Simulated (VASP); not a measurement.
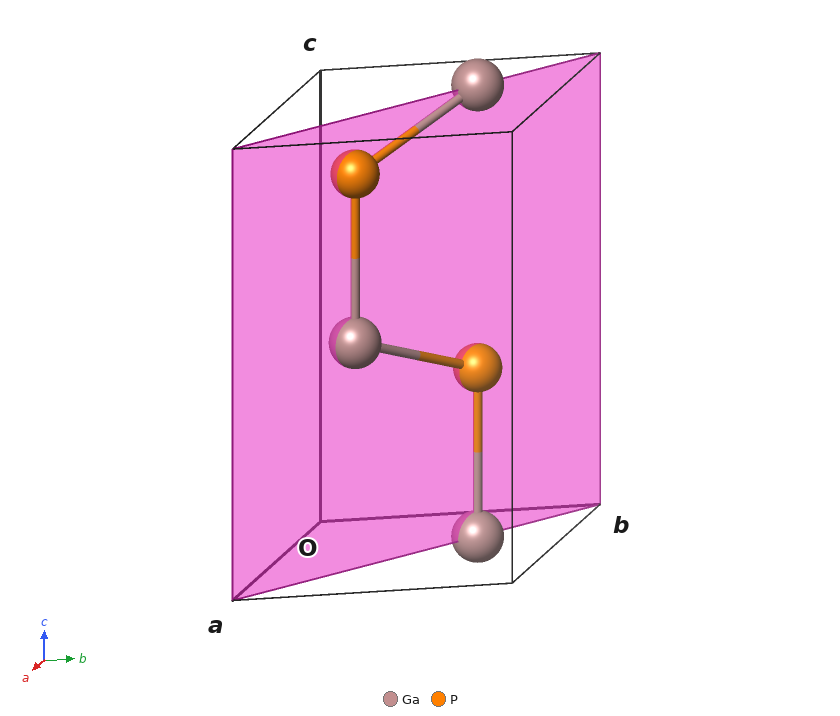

Every member of one family of equally spaced planes, hx + ky + lz = a whole number, that cuts the unit cell is shaded (one member passes through the origin O, touching the cell only at an edge or corner). Crystal: GaP, the geometry relaxed with VASP, VASP Kohn-Sham DFT of a periodic cell, vdW-DF-cx, VASP PAW PBE potentials, recommended. The drawing is computed from the coordinates (standard cell, symmetry found to 0.002 Å).

a = 3.840 Å, b = 3.840 Å, c = 6.334 Å, α = 90.00°, β = 90.00°, γ = 120.00°.

**Which (hkl) family is drawn?**

(1 1 0), in four indices (1 1 −2 0); the opposite sign names the same planes. The member next to the origin meets the axes a at 1, b at 1, c never.

**What is the spacing?**

d = 1.920 Å.

**Which atoms of the cell lie in these planes (within 0.03 Å)?**

all 2 Ga, all 2 P.

Cost: the vdW-DF-cx cell relaxation behind this (4 atoms in its input) needed 3.2 min of wall time on one MPI rank of AMD EPYC 9R45 (Zen 5). The command was `mpirun -np 1 vasp_std > vasp.out`. The host was shared with other jobs.
